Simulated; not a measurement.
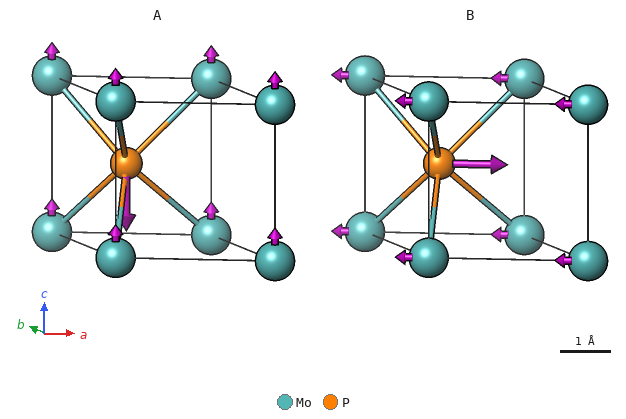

Modes of a crystal of MoP relaxed at 6 GPa, space group P-6m2 (No. 187), at the zone centre (one member of each degenerate set). Displacements are drawn as purple arrows; their common scale and sign are arbitrary. The picture is a ball-and-stick view of the cell of the calculation, seen slightly off an axis.

Theory: DFT PBE, scalar-relativistic, plane waves, PAW.

The frequencies depend somewhat on the k-mesh and the smearing.

Question: Give the symmetry species and the selection rules of each.

Answer: A is A₂″, infrared-active by symmetry (409 cm⁻¹). B is E′, infrared- and Raman-active by symmetry (412 cm⁻¹). In a metal the free carriers screen the infrared response.

Timing: the PBE phonon run behind this took 1.8 min on one thread of Intel Xeon Platinum 8488C (Sapphire Rapids), with a peak memory of 1.1 GiB. The host was shared, so the time is rough. The program was a development build.
